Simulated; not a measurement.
Input of the run:

```yaml
crystal:
  lattice:
    - [5.175256, 0.0, 0.0]
    - [0.0, 5.175256, 0.0]
    - [0.0, 0.0, 5.175256]
  atoms:
    - { symbol: Sn, position: [0.0, 0.0, 0.0] }
    - { symbol: Sn, position: [0.5, 0.0, 0.5] }
    - { symbol: Sn, position: [0.5, 0.5, 0.0] }
    - { symbol: Sn, position: [0.0, 0.5, 0.5] }
    - { symbol: O, position: [0.661098, 0.838902, 0.161098] }
    - { symbol: O, position: [0.838902, 0.161098, 0.661098] }
    - { symbol: O, position: [0.161098, 0.661098, 0.838902] }
    - { symbol: O, position: [0.338902, 0.338902, 0.338902] }
    - { symbol: O, position: [0.661098, 0.661098, 0.661098] }
    - { symbol: O, position: [0.838902, 0.338902, 0.161098] }
    - { symbol: O, position: [0.161098, 0.838902, 0.338902] }
    - { symbol: O, position: [0.338902, 0.161098, 0.838902] }
hamiltonian:
  xc: r2scan
  pseudopotentials: { kind: paw }
kpoints:
  mp_grid: { grid: [4, 4, 4] }
  band_path:
    path:
      - [[0.0, 0.0, 0.0], [0.0, 0.5, 0.0], [0.5, 0.5, 0.0], [0.0, 0.0, 0.0], [0.5, 0.5, 0.5], [0.0, 0.5, 0.0]]
      - [[0.5, 0.5, 0.0], [0.5, 0.5, 0.5]]
    npoints: 10
scf:
  occupations: { method: fermi_dirac, width: 0.05 }
  n_extra_bands: 30
output:
  forces: true
  stress: true
  eigenvalues: true
  fatbands: true
  write_density: true
  write_potential: true
  elf: true
  volumetric_format: npy
```

System: SnO2, space group Pa-3 (No. 205), 12 atoms in the cell.

Level of theory: r2SCAN, built-in PAW, no spin polarisation, no spin-orbit coupling, 4×4×4 k mesh, 500 eV cutoff, Fermi-Dirac smearing of 0.05 eV.

What does the calculation give for the electronic structure? The path is Γ–X–M–Γ–R–X|M–R.

The material is gapped. The gap along this path is 1.12 eV and indirect, from the valence-band top between X and M to the conduction-band bottom at Γ; the smallest direct gap is 1.18 eV, at Γ. At X the top valence band lies only 0.01 eV lower. The direct gaps are 4.26 eV at X and 1.18 eV at Γ.

The PAW data sets were made with another functional. LDA, GGA and most meta-GGA functionals understate gaps. The cell is at −9 GPa in this functional. The usual form of SnO2 is rutile.

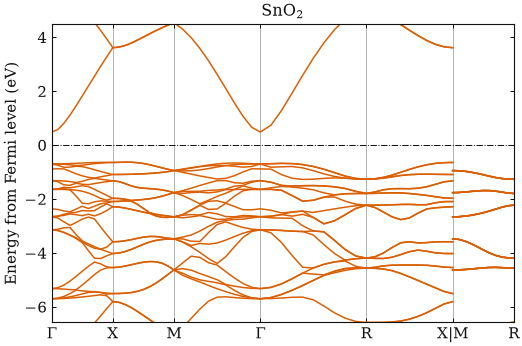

Band structure. Energies are counted from the Fermi level.

A run of the r2SCAN band structure behind this (12 atoms in its input) took 29 s on 4 threads of Arm Neoverse V1, with a peak memory of 1 GiB. Launch command: `dft run input.yaml --threads 4 --pin off --max-ram 11264MiB --backend cpu --events-out ev --progress --plain --runs-dir out`. The host was shared, so the time is rough. The program was a development build.
